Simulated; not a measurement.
**Geometry relaxation, with input and output: TiSi₂ (part 1 of 2)**

System: TiSi₂ (slab, 12 atoms in the cell).
Method: DFT PBEsol, scalar-relativistic, plane waves, PAW, no spin polarisation.

The structure derives from a Materials Project entry. The input holds or restrains some coordinates. It belongs to a series of runs on one base structure; here: clean slab, lower half held.

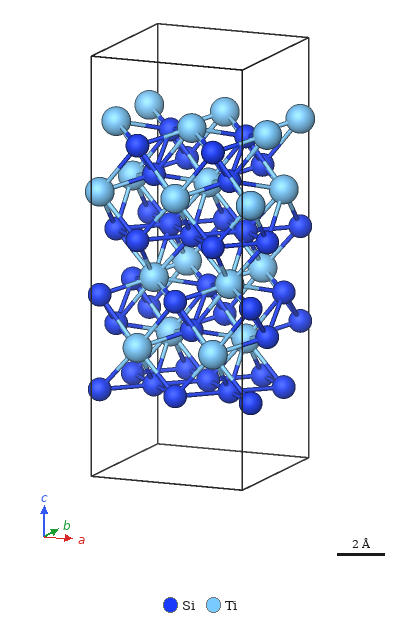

*The input geometry (ball-and-stick view of the 2 × 2 repeat of the cell, with the vacuum cut short, seen slightly off an axis). An atom can appear more than once, as a periodic image.*

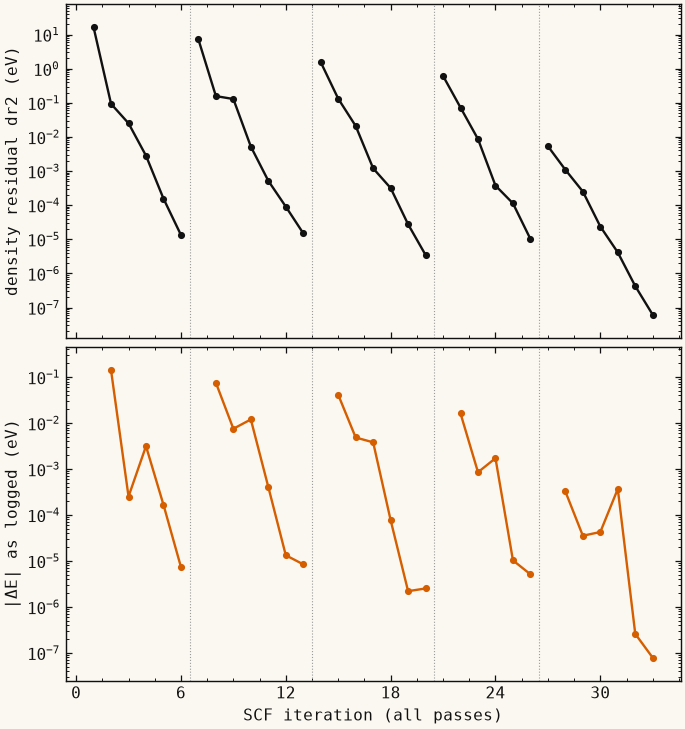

*Convergence of the self-consistent field: density residual dr2 and size of the energy change against the SCF iteration. The dotted lines part the SCF passes of the relaxation: geometry steps, rejected trials and re-solves on a re-selected basis.*

The 5 passes take 6 to 7 iterations each, 33 in all.

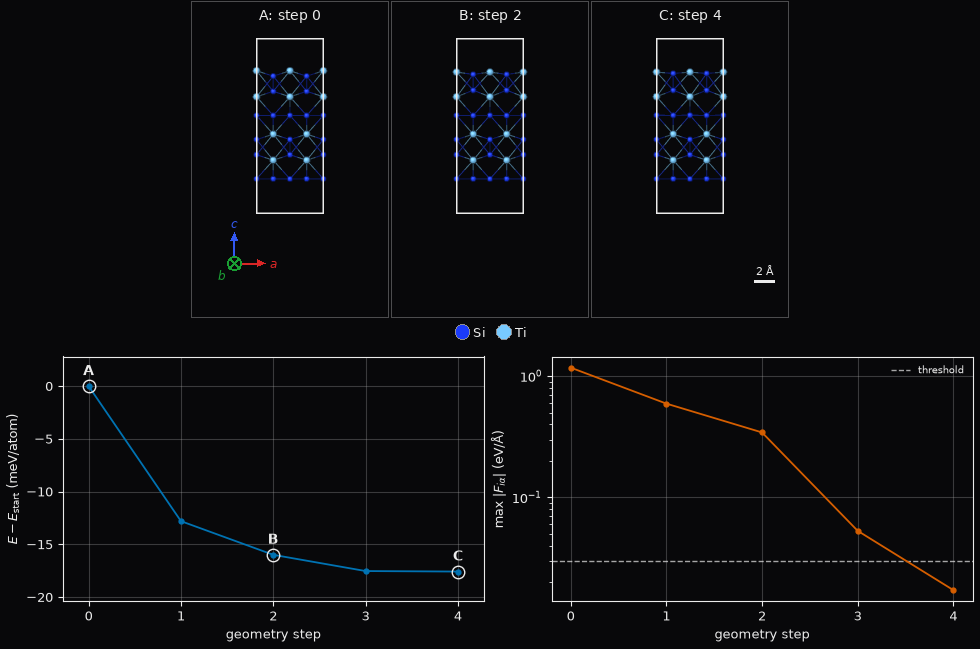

*Frames of the restrained relaxation (ball-and-stick view of the 2 × 1 repeat of the cell, with the vacuum cut short, along the b axis) above the curves, on which the letters mark them (the first geometry is step 0 here and step 1 in the log).*

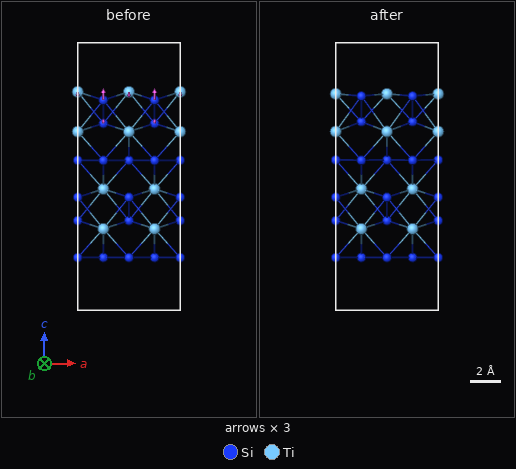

*Before (left) and after (right) the restrained relaxation, at one scale (ball-and-stick view of the 2 × 1 repeat of the cell, with the vacuum cut short, along the b axis). The pink arrows give the displacements, magnified 3 times.*

The largest move is that of Si11, 0.28 Å. Largest moves by element: Si 0.28 Å, Ti 0.14 Å. The cell doesn't change. Among the contacts that change: Ti9–Si11 2.792 → 3.008 Å, Si10–Ti12 2.792 → 2.599 Å, Si10–Si11 2.393 → 2.506 Å, Si11–Ti12 2.564 → 2.505 Å. Among the angles that change: Si11–Ti12–Si11 154.4° → 173.2°, Si10–Ti12–Si11 105.1° → 115.6°, Si10–Ti12–Si10 78.1° → 85.2°. After 4 geometry steps the energy has fallen by 17.6 meV per atom. The largest force component left free by the constraints goes from 1.2 to 0.017 eV/Å. (Atoms are counted from 1 in the order of the input.)

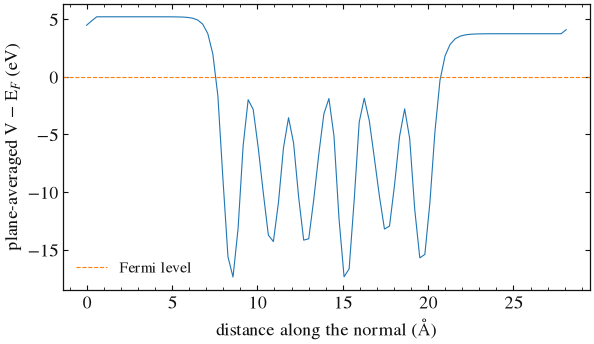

*Plane average of the electrostatic potential energy of an electron across the cell, from the Fermi level.*

The vacuum level lies 3.73 eV above the Fermi level on the upper side and 5.20 eV on the lower.

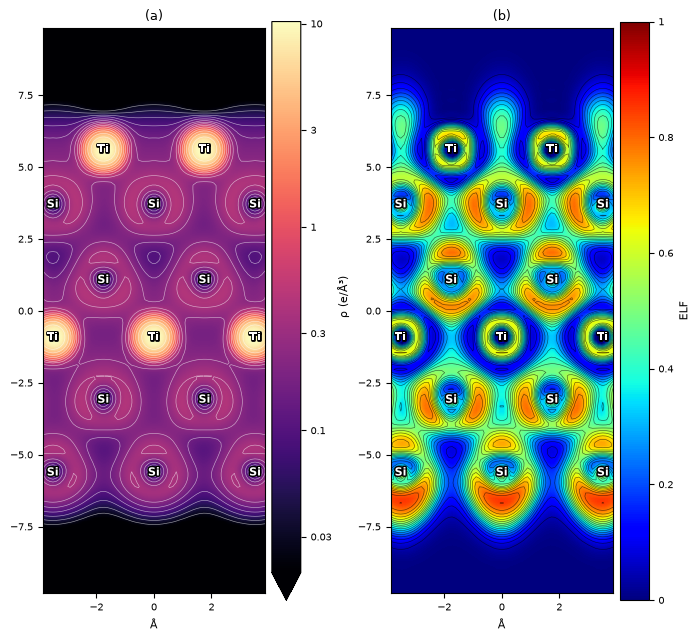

*(a) valence charge density (pseudo); (b) electron localisation function on the (010) plane of the calculation cell, a cut from vacuum to vacuum.*

Atoms in the plane: Si and Ti. Ti–Si (2.66 Å): the density is about 0.3 e/Å³ at the midpoint; the ELF is about 0.45 at the midpoint. Ti–Si (2.79 Å): ρ is about 0.25 e/Å³ halfway; the ELF is about 0.35 at the midpoint. The density dies away to nearly zero in the vacuum. The strong features right at Ti lie inside the PAW spheres (semicore, d or f shells) and say nothing about bonding. In a PAW calculation such maps are meaningful between the atoms, not at the nuclei.

The input and output of the run follow.

Input file:
```yaml
crystal:
  lattice:
    - [3.5170496026, 0.0, 0.0]
    - [0.0, 3.5556151827, 0.0]
    - [0.0, 0.0, 28.3828910781]
  atoms:
    - { symbol: Si, position: [0.0, 0.25, 0.2994761871] }
    - { symbol: Si, position: [0.5, 0.75, 0.299739736] }
    - { symbol: Ti, position: [0.5, 0.25, 0.3689841545] }
    - { symbol: Si, position: [0.0, 0.75, 0.3889698837] }
    - { symbol: Si, position: [0.0, 0.25, 0.4453920615] }
    - { symbol: Ti, position: [0.5, 0.75, 0.4653777907] }
    - { symbol: Si, position: [0.5, 0.25, 0.5346222093] }
    - { symbol: Si, position: [0.0, 0.75, 0.5348857581] }
    - { symbol: Ti, position: [0.0, 0.25, 0.6041301766] }
    - { symbol: Si, position: [0.5, 0.75, 0.6241159059] }
    - { symbol: Si, position: [0.5, 0.25, 0.6805380836] }
    - { symbol: Ti, position: [0.0, 0.75, 0.7005238129] }
basis:
  ecutwfc: 420
kpoints:
  mp_grid: { grid: [8, 8, 1] }
hamiltonian:
  xc: pbesol
scf:
  occupations: { method: gaussian, width: 0.1 }
output:
  forces: true
  eigenvalues: true
  write_density: true
  write_potential: true
  elf: true
  volumetric_format: npy
relax:
  adjacent_minimum: "off"
  f_tol: 0.03
  max_steps: 70
  constraints: [{ sites: [0, 1, 2, 3, 4, 5] }]
efield:
  axis: 3
  dipole_correction: true
  ramp_width: 0.04
```

Run as:
```bash
dft run input.yaml --threads 1 --pin off --max-ram 2560MiB --backend cpu --events-out ev --progress --plain --runs-dir out
```

Log:
```
Engine: dft, x86_64-unknown-linux-gnu
Pseudopotentials: kind: paw
Pseudopotential: Si, paw, valence charge 4, recommended cutoff 420 eV (normal), Si.paw
Pseudopotential: Ti, paw, valence charge 12, recommended cutoff 420 eV (normal), Ti.paw
Functional definition: PBEsol
  exchange = pbesol_x
  correlation = pbesol_c
Crystal: 12 atoms, lattice volume = 354.936 Å³
Basis set: ecut = 420 eV, 6907 PW (Γ), exchange–correlation on 48×48×384 points (8 copies of the dense FFT grid, shifted against one another)
Bands: 52, of which v1, the nominal top of the filled ones, is band 40 counted from 1 (39 counted from 0)
Symmetry: 4 space group operations
Space group: Pmm2 (ITA 25), of the structure as read, at distance tolerance 7.1e-5 Å
k-points: 25 of 64
Non-local potential: Si, projectors of the file, l = 0: 2, l = 1: 2, l = 2: 2
Non-local potential: Ti, projectors of the file, l = 0: 3, l = 1: 2, l = 2: 3, l = 3: 1
PAW form: soft (Blöchl's): semilocal exchange-correlation on the pseudo side does not see the compensation charge
PAW frozen core: Si, regenerated for the run's functional, and the local potential with it (the file was generated under x = pbe(κ = 0.804, μ = 0.2195149727645171), c = pbe(β = 0.06672455060314922))
PAW frozen core: Ti, regenerated for the run's functional, and the local potential with it (the file was generated under x = pbe(κ = 0.804, μ = 0.2195149727645171), c = pbe(β = 0.06672455060314922))
PAW one-centre angular grid: Si, 110 points (default); XC on 64 Gauss nodes
PAW one-centre angular grid: Ti, 590 points (default); XC on 64 Gauss nodes
Initial density: superposition of atomic densities (neutral atoms: chi_scale 0, normalization atom), corrected by the library's trained network
Initial wavefunctions: pseudopotential atomic-orbital guess
Functional: x = pbesol(κ = 0.804, μ = 0.12345679012345678), c = pbesol(β = 0.046)
SCF iter   1: F=—  HF=-14872.110016 eV  |F-HF|=—  |Δ(HF+E_count)|=         —  Δρ=1.42e-2  dr2=1.63e1  ethr=1.77e-3  p=0.123 e·Å  D=6.25e-2 V/Å  ΔV_dip=-1.77 eV  dr2_dipole=9.28e0  V_vac-E_F(+/−)=3.17/4.95 eV  ⟨swp⟩=10.4  Hψ=7053  notcnv=0
efield: sawtooth ramp at fractional position 0.9800 (placed from the atoms, in the widest stretch of the axis that holds none; the zero of the levels goes with the place), width 0.0400; the density the first Hamiltonian is built on has a dipole p = 0.123 e·Å; the dipole correction subtracts the counter field D = 6.25e-2 V/Å, which shifts the + side's vacuum level by -1.77 eV against the − side's; the planar-averaged density in the ramp window peaks in size at 1.9e-5 e/Å³
preconditioner: auto → LDOS  [metal: Δε(μ)=0.022 eV  Ē_g=5.969 eV  σ=0.100 eV  W_gap=0.12  n_scr=62 (ndim 8)  ℏωp=13.7 eV  f_vac=0.462  D(μ)=9.65/eV (n_scr^D=68)  β→1.0]
SCF iter   2: F=—  HF=-14871.968634 eV  |F-HF|=—  |Δ(HF+E_count)|=   1.41e-1  Δρ=2.49e-3  dr2=9.31e-2  ethr=1.77e-3  p=0.122 e·Å  D=6.24e-2 V/Å  ΔV_dip=-1.77 eV  dr2_dipole=2.17e-2  V_vac-E_F(+/−)=3.34/5.11 eV  ⟨swp⟩=2.2  Hψ=1689  notcnv=0  defer=79
SCF iter   3: F=—  HF=-14871.968381 eV  |F-HF|=—  |Δ(HF+E_count)|=   2.52e-4  Δρ=1.32e-3  dr2=2.51e-2  ethr=1.16e-4  p=0.126 e·Å  D=6.45e-2 V/Å  ΔV_dip=-1.83 eV  dr2_dipole=1.03e-4  V_vac-E_F(+/−)=3.34/5.17 eV  ⟨swp⟩=3.1  Hψ=2599  notcnv=0  defer=88
SCF iter   4: F=—  HF=-14871.965234 eV  |F-HF|=—  |Δ(HF+E_count)|=   3.15e-3  Δρ=4.44e-4  dr2=2.82e-3  ethr=3.14e-5  p=0.128 e·Å  D=6.52e-2 V/Å  ΔV_dip=-1.85 eV  dr2_dipole=4.97e-4  V_vac-E_F(+/−)=3.33/5.18 eV  ⟨swp⟩=2.2  Hψ=1950  notcnv=0  defer=88
SCF iter   5: F=—  HF=-14871.965401 eV  |F-HF|=—  |Δ(HF+E_count)|=   1.67e-4  Δρ=1.03e-4  dr2=1.56e-4  ethr=3.53e-6  p=0.129 e·Å  D=6.58e-2 V/Å  ΔV_dip=-1.87 eV  dr2_dipole=2.06e-5  V_vac-E_F(+/−)=3.32/5.19 eV  ⟨swp⟩=2.2  Hψ=1846  notcnv=0  defer=81
SCF iter   6: F=-14871.965404 eV  HF=-14871.965408 eV  |F-HF|=4.28e-6  |Δ(HF+E_count)|=   7.39e-6  Δρ=3.62e-5  dr2=1.34e-5  ethr=2.81e-8  p=0.130 e·Å  D=6.63e-2 V/Å  ΔV_dip=-1.88 eV  dr2_dipole=1.30e-8  V_vac-E_F(+/−)=3.31/5.20 eV  ⟨swp⟩=27.4  Hψ=15849  notcnv=0
SCF 1 converged in 6 iterations: F = -14871.965404 eV  dr2 = 1.34e-5
  Residual-converged pass: ⟨swp⟩=1.0  Hψ=1400  notcnv=0  max |occ|·‖R‖ = 7.1e-9 eV (tolerance 1.0e-8 eV)  dr2=1.34e-5  dr2_onsite=3.63e-7  max |Δocc| = 9.3e-11
  greatest PAW one-centre occupation: 0.999 electrons in one spin orbital (limit 2), on the Ti atom at site 2 (counted from 0), in its partial waves of l = 0
relax step   1: F+E_penalty+E_count = -14871.96540371 eV  Δ(F+E_penalty+E_count) = +0.000e0 eV  max|allowed force component| = 1.173e0 eV/Å  Δτ_max = 0.0000 Å  (6 SCF iters, dr2 threshold 2.25e-5 eV, accepted)
Initial density: handed on by an earlier stage of this run
Initial wavefunctions: those handed on with the density
SCF iter   1: F=—  HF=-14872.213488 eV  |F-HF|=—  |Δ(HF+E_count)|=         —  Δρ=1.10e-2  dr2=7.18e0  ethr=3.10e-3  p=0.130 e·Å  D=6.63e-2 V/Å  ΔV_dip=-1.88 eV  dr2_dipole=4.24e0  V_vac-E_F(+/−)=3.45/5.33 eV  ⟨swp⟩=4.3  Hψ=3286  notcnv=0  defer=34
efield: sawtooth ramp at fractional position 0.9800 (handed on by an earlier solve), width 0.0400; the density the first Hamiltonian is built on has a dipole p = 0.130 e·Å; the dipole correction subtracts the counter field D = 6.63e-2 V/Å, which shifts the + side's vacuum level by -1.88 eV against the − side's; the planar-averaged density in the ramp window peaks in size at 1.7e-6 e/Å³
preconditioner: auto → LDOS  [metal: Δε(μ)=0.008 eV  Ē_g=6.066 eV  σ=0.100 eV  W_gap=0.04  n_scr=62 (ndim 8)  ℏωp=13.7 eV  f_vac=0.470  D(μ)=10.36/eV (n_scr^D=72)  β→1.0]
SCF iter   2: F=—  HF=-14872.138095 eV  |F-HF|=—  |Δ(HF+E_count)|=   7.54e-2  Δρ=3.19e-3  dr2=1.57e-1  ethr=3.10e-3  p=0.130 e·Å  D=6.61e-2 V/Å  ΔV_dip=-1.88 eV  dr2_dipole=8.86e-2  V_vac-E_F(+/−)=3.36/5.24 eV  ⟨swp⟩=2.1  Hψ=1859  notcnv=0  defer=68
SCF iter   3: F=—  HF=-14872.130566 eV  |F-HF|=—  |Δ(HF+E_count)|=   7.53e-3  Δρ=2.69e-3  dr2=1.29e-1  ethr=1.97e-4  p=0.121 e·Å  D=6.16e-2 V/Å  ΔV_dip=-1.75 eV  dr2_dipole=3.77e-2  V_vac-E_F(+/−)=3.47/5.22 eV  ⟨swp⟩=3.0  Hψ=2556  notcnv=0  defer=79
SCF iter   4: F=—  HF=-14872.118550 eV  |F-HF|=—  |Δ(HF+E_count)|=   1.20e-2  Δρ=5.30e-4  dr2=5.21e-3  ethr=1.62e-4  p=0.121 e·Å  D=6.18e-2 V/Å  ΔV_dip=-1.75 eV  dr2_dipole=2.79e-3  V_vac-E_F(+/−)=3.46/5.21 eV  ⟨swp⟩=2.0  Hψ=1928  notcnv=0  defer=79
SCF iter   5: F=—  HF=-14872.118957 eV  |F-HF|=—  |Δ(HF+E_count)|=   4.07e-4  Δρ=2.25e-4  dr2=5.17e-4  ethr=6.52e-6  p=0.120 e·Å  D=6.11e-2 V/Å  ΔV_dip=-1.73 eV  dr2_dipole=3.95e-5  V_vac-E_F(+/−)=3.47/5.20 eV  ⟨swp⟩=2.2  Hψ=1866  notcnv=0  defer=79
SCF iter   6: F=—  HF=-14872.118970 eV  |F-HF|=—  |Δ(HF+E_count)|=   1.33e-5  Δρ=1.02e-4  dr2=9.07e-5  ethr=6.46e-7  p=0.119 e·Å  D=6.09e-2 V/Å  ΔV_dip=-1.73 eV  dr2_dipole=1.57e-6  V_vac-E_F(+/−)=3.47/5.20 eV  ⟨swp⟩=2.2  Hψ=1687  notcnv=0  defer=79
SCF iter   7: F=-14872.118967 eV  HF=-14872.118979 eV  |F-HF|=1.13e-5  |Δ(HF+E_count)|=   8.43e-6  Δρ=4.66e-5  dr2=1.50e-5  ethr=1.07e-7  p=0.119 e·Å  D=6.08e-2 V/Å  ΔV_dip=-1.72 eV  dr2_dipole=2.16e-6  V_vac-E_F(+/−)=3.48/5.20 eV  ⟨swp⟩=28.6  Hψ=16016  notcnv=0
SCF 2 converged in 7 iterations: F = -14872.118967 eV  dr2 = 1.50e-5
relax step   2: F+E_penalty+E_count = -14872.11896735 eV  Δ(F+E_penalty+E_count) = -1.536e-1 eV  max|allowed force component| = 5.929e-1 eV/Å  Δτ_max = 0.1921 Å  (7 SCF iters, dr2 threshold 8.60e-5 eV, accepted)
iter 1 solved again at ethr=1.62e-3 eV; its pass at ethr=3.10e-3 eV (dr2=1.30e0 eV) is discarded
SCF iter   1: F=—  HF=-14872.207167 eV  |F-HF|=—  |Δ(HF+E_count)|=         —  Δρ=6.40e-3  dr2=1.55e0  ethr=1.62e-3  p=0.119 e·Å  D=6.08e-2 V/Å  ΔV_dip=-1.72 eV  dr2_dipole=8.69e-1  V_vac-E_F(+/−)=3.53/5.25 eV  ⟨swp⟩=1.2  Hψ=4148  notcnv=0  defer=82
efield: sawtooth ramp at fractional position 0.9800 (handed on by an earlier solve), width 0.0400; the density the first Hamiltonian is built on has a dipole p = 0.119 e·Å; the dipole correction subtracts the counter field D = 6.08e-2 V/Å, which shifts the + side's vacuum level by -1.72 eV against the − side's; the planar-averaged density in the ramp window peaks in size at 3.7e-6 e/Å³
preconditioner: auto → LDOS  [metal: Δε(μ)=0.016 eV  Ē_g=6.032 eV  σ=0.100 eV  W_gap=0.09  n_scr=62 (ndim 8)  ℏωp=13.7 eV  f_vac=0.464  D(μ)=9.63/eV (n_scr^D=68)  β→1.0]
SCF iter   2: F=—  HF=-14872.165859 eV  |F-HF|=—  |Δ(HF+E_count)|=   4.13e-2  Δρ=2.68e-3  dr2=1.32e-1  ethr=1.62e-3  p=0.109 e·Å  D=5.57e-2 V/Å  ΔV_dip=-1.58 eV  dr2_dipole=2.88e-2  V_vac-E_F(+/−)=3.64/5.22 eV  ⟨swp⟩=2.2  Hψ=1636  notcnv=0  defer=82
SCF iter   3: F=—  HF=-14872.160999 eV  |F-HF|=—  |Δ(HF+E_count)|=   4.86e-3  Δρ=1.36e-3  dr2=2.09e-2  ethr=1.64e-4  p=0.112 e·Å  D=5.69e-2 V/Å  ΔV_dip=-1.61 eV  dr2_dipole=3.59e-4  V_vac-E_F(+/−)=3.59/5.20 eV  ⟨swp⟩=2.7  Hψ=2112  notcnv=0  defer=87
SCF iter   4: F=—  HF=-14872.157193 eV  |F-HF|=—  |Δ(HF+E_count)|=   3.81e-3  Δρ=3.12e-4  dr2=1.20e-3  ethr=2.61e-5  p=0.110 e·Å  D=5.62e-2 V/Å  ΔV_dip=-1.59 eV  dr2_dipole=4.21e-6  V_vac-E_F(+/−)=3.61/5.20 eV  ⟨swp⟩=2.5  Hψ=2014  notcnv=0  defer=87
SCF iter   5: F=—  HF=-14872.157270 eV  |F-HF|=—  |Δ(HF+E_count)|=   7.72e-5  Δρ=1.74e-4  dr2=3.18e-4  ethr=1.49e-6  p=0.110 e·Å  D=5.63e-2 V/Å  ΔV_dip=-1.60 eV  dr2_dipole=3.43e-5  V_vac-E_F(+/−)=3.60/5.20 eV  ⟨swp⟩=2.2  Hψ=1920  notcnv=0  defer=86
SCF iter   6: F=—  HF=-14872.157268 eV  |F-HF|=—  |Δ(HF+E_count)|=   2.20e-6  Δρ=6.33e-5  dr2=2.75e-5  ethr=3.98e-7  p=0.111 e·Å  D=5.64e-2 V/Å  ΔV_dip=-1.60 eV  dr2_dipole=3.00e-6  V_vac-E_F(+/−)=3.60/5.20 eV  ⟨swp⟩=2.1  Hψ=1532  notcnv=0  defer=86
SCF iter   7: F=-14872.157270 eV  HF=-14872.157270 eV  |F-HF|=9.08e-7  |Δ(HF+E_count)|=   2.52e-6  Δρ=2.39e-5  dr2=3.47e-6  ethr=2.75e-8  p=0.111 e·Å  D=5.64e-2 V/Å  ΔV_dip=-1.60 eV  dr2_dipole=4.07e-8  V_vac-E_F(+/−)=3.60/5.20 eV  ⟨swp⟩=27.3  Hψ=15487  notcnv=0
SCF 3 converged in 7 iterations: F = -14872.157270 eV  dr2 = 3.47e-6
relax step   3: F+E_penalty+E_count = -14872.15726955 eV  Δ(F+E_penalty+E_count) = -3.830e-2 eV  max|allowed force component| = 3.432e-1 eV/Å  Δτ_max = 0.1173 Å  (7 SCF iters, dr2 threshold 2.20e-5 eV, accepted)
iter 1 solved again at ethr=6.32e-4 eV; its pass at ethr=3.10e-3 eV (dr2=5.06e-1 eV) is discarded
```

Run time: a run of the PBEsol relaxation behind this (12 atoms in its input) took 4.1 min (wall time) on one thread of Intel Xeon Platinum 8375C (Ice Lake), with a peak memory of 0.75 GiB. The host was shared, and the program was a development build.
